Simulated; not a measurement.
Read the following structure.

```xyz
9
Lattice="3.0488 0.0000 0.0000 -1.5244 2.6403 0.0000 0.0000 0.0000 18.2895" Properties=species:S:1:pos:R:3 pbc="T T T"
Mo    0.0000    0.0000    0.0045
S     0.0000    1.7602    4.5114
S     1.5244    0.8801    1.5928
Mo    1.5244    0.8801    6.1010
S     0.0000    0.0000   10.6079
S     0.0000    1.7602    7.6893
Mo    0.0000    1.7602   12.1975
S     1.5244    0.8801   16.7044
S     0.0000    0.0000   13.7858
```

Say what kind of structure these coordinates give.

Formula: MoS2. It takes space group R3m (No. 160) on a rhombohedral (trigonal R) lattice. Counting shared atoms by their share gives 3 Mo, 6 S, or 9 atoms. The neighbours of Mo are six S in a trigonal prismatic arrangement at 2.37 Å. The neighbours of S are three Mo in a trigonal pyramidal arrangement at 2.37 Å. Some metal-metal contacts may not be counted. The contacts within bonding distance build MoS2 layers parallel to (001).

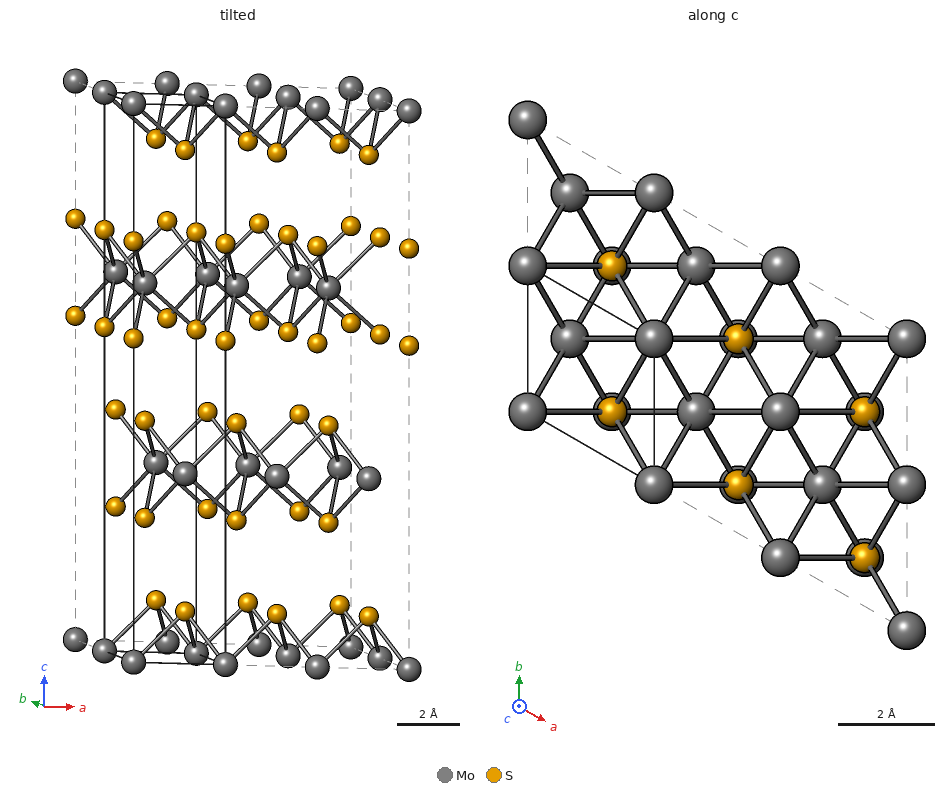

A ball-and-stick rendering, viewed slightly off an axis and along the c axis. The structure is repeated 3×2×1 times; solid lines mark one conventional unit cell.

The initial geometry was a structure listed in the Materials Project. Later steps of the study changed the cell or its atoms. An electronic-structure calculation with the program was run on it.

At this level of theory the cell isn't at rest (compressed, at 7 GPa), so its distances can differ from those at equilibrium, the more so the softer the solid.

Timing: the run behind this (9 atoms in its input) needed 1.8 min (wall time) on one thread of Arm Neoverse V2, with a peak memory of 0.47 GiB. Command: `dft run input.yaml --threads 1 --pin off --max-ram 2560MiB --backend cpu --events-out ev --progress --plain --runs-dir out`. The host was shared with other jobs. The program was a development build.
